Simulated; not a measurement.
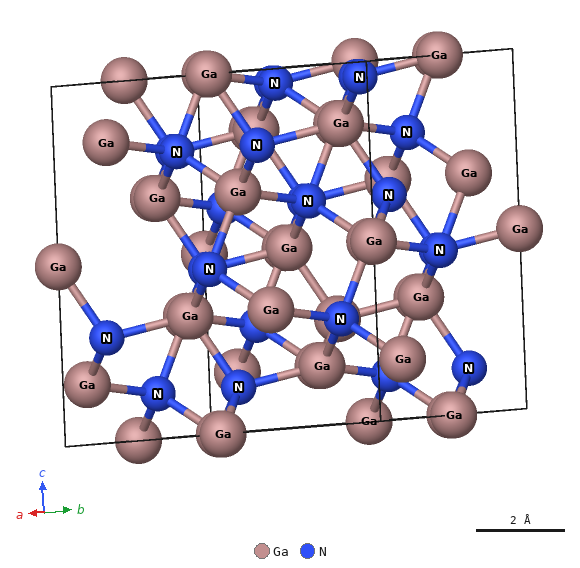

A defect cell of composition Ga25N23, before the relaxation. Style: ball-and-stick. Shown: the cell of the calculation (origin shifted), from a free direction.

Case: Ga on a N site (b), charge +0, atoms relaxed at the host's cell.

All numbers below come from DFT PBE, scalar-relativistic, plane waves, PAW.

Settings: plane-wave cutoff 420 eV; k-point mesh 3 × 3 × 3; occupations gaussian; smearing width 0.01 eV; no spin polarisation; atoms relaxed in a fixed cell; force threshold 0.025 eV/Å; at most 45 steps.

```xyz
48
Lattice="-3.2184 5.5744 5.2432 -3.2184 -5.5744 5.2432 6.4367 0.0000 5.2432" Properties=species:S:1:pos:R:3 pbc="T T T"
Ga    0.0000   -1.8581    7.8602
Ga   -1.6092    0.9291    7.8602
Ga   -1.6092    0.9291   13.1034
Ga    3.2184   -1.8581    7.8602
Ga   -3.2184   -1.8581    7.8602
Ga   -1.6092   -4.6453    7.8602
Ga    1.6092    0.9291    7.8602
Ga    1.6092    0.9291   13.1034
Ga    0.0000    3.7163    7.8602
Ga    4.8276    0.9291    7.8602
Ga    0.0000   -1.8581   13.1034
Ga   -3.2184    3.7163    7.8602
Ga   -1.6092   -0.9291   10.4818
Ga   -3.2184    1.8581   10.4818
Ga    0.0000   -3.7163   10.4818
Ga    1.6092   -0.9291   10.4818
Ga   -4.8276   -0.9291   10.4818
Ga    0.0000    1.8581    5.2386
Ga    0.0000    1.8581   10.4818
Ga    3.2184   -3.7163   10.4818
Ga    1.6092   -0.9291    5.2386
Ga    3.2184    1.8581   10.4818
Ga    1.6092    4.6453   10.4818
Ga   -1.6092   -0.9291    5.2386
Ga    0.0000   -1.8581    9.8355
N    -1.6092    0.9291    9.8355
N     1.6092   -4.6453    9.8355
N     3.2184   -1.8581    9.8355
N    -3.2184   -1.8581    9.8355
N     1.6092    0.9291    4.5923
N     1.6092    0.9291    9.8355
N    -4.8276    0.9291    9.8355
N     0.0000    3.7163    9.8355
N    -1.6092    0.9291    4.5923
N     3.2184    3.7163    9.8355
N     0.0000   -1.8581    4.5923
N    -1.6092   -0.9291    7.2139
N    -3.2184    1.8581    7.2139
N     0.0000   -3.7163    7.2139
N     1.6092   -0.9291    7.2139
N     1.6092   -0.9291   12.4571
N    -3.2184   -3.7163    7.2139
N     0.0000    1.8581    7.2139
N     0.0000    1.8581   12.4571
N    -1.6092    4.6453    7.2139
N     3.2184    1.8581    7.2139
N    -1.6092   -0.9291   12.4571
N     4.8276   -0.9291    7.2139
```

Q: Where does the relaxation end?

A: The largest moves, 0.32 Å, are those of Ga1, Ga13, Ga15 and Ga16. Ga16 goes along [1 −1 3]. By element the largest moves are Ga 0.32 Å, N 0.15 Å. The cell doesn't change. Near-neighbour distances that change, for instance: Ga13–Ga25 1.967 → 2.300 Å, Ga1–Ga25 1.975 → 2.224 Å, Ga13–N47 1.975 → 1.933 Å, Ga14–N32 1.967 → 1.943 Å. Among the angles between lasting bonds that change: Ga25–Ga16–N28 109.8° → 99.5°, Ga25–Ga16–N31 109.8° → 100.1°, N28–Ga16–N41 109.2° → 118.6°. After 5 accepted moves (6 points after the start) the energy has fallen by 4.310 eV per cell of the calculation. Largest force component: 7.2 eV/Å at the start, 0.019 eV/Å at the end. The line search rejected the trial step at point 5 of the run, counted from 0. The run took 7 min on 4 threads of Arm Neoverse V1, on a shared host, peak memory 3.3 GiB.

After the run, drawn alike:

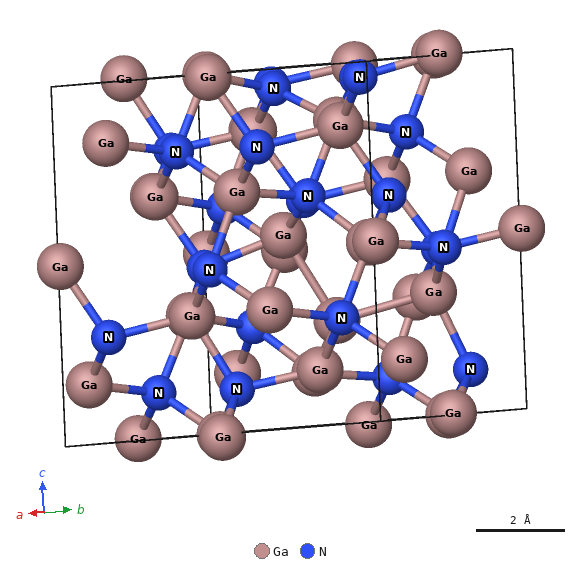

Limits of the set-up: the periodic images lie only 8.3 Å apart, so the values are limited by the cell's size.
